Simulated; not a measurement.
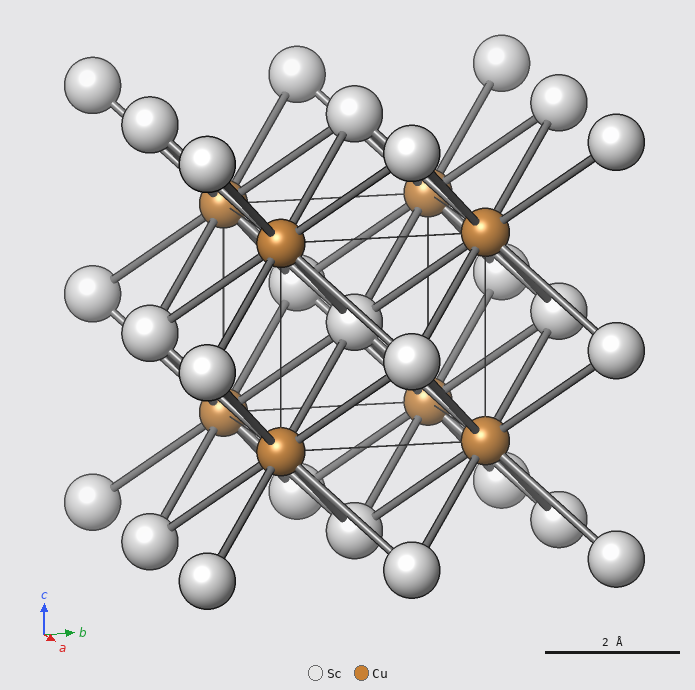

The structure above is drawn in ball-and-stick style and viewed slightly off an axis. Lines trace the edges of the conventional unit cell. Outside the box, the atoms bonded to those within are drawn.

Cell dimensions are a = 3.19 Å, b = 3.19 Å, c = 3.19 Å, α = 90.00°, β = 90.00°, γ = 90.00°.

Bonds shown: Cu–Sc up to 3.09 Å (cut-off distances).

The composition is ScCu.

Identify the space group.

Pm-3m (No. 221), with Sc on 1b and Cu on 1a.

Name the structure type.

Caesium chloride (CsCl, B2) type.

What is the coordination of Cu?

Eight Sc in a cubic arrangement at about 2.8 Å.

What is Sc bonded to?

Each Sc has eight Cu in a cubic arrangement at about 2.8 Å.

What extended units do the bonds make?

The bonds build a three-dimensional framework.

The initial geometry was a structure as deposited in the Crystallography Open Database. It was relaxed with the program, DFT PBEsol, scalar-relativistic, plane waves, PAW under a constraint or pressure on the cell, so some stress remains.

Timing: the run behind this (2 atoms in its input) took 8.1 s on one thread (processor not recorded). The program was a development build.
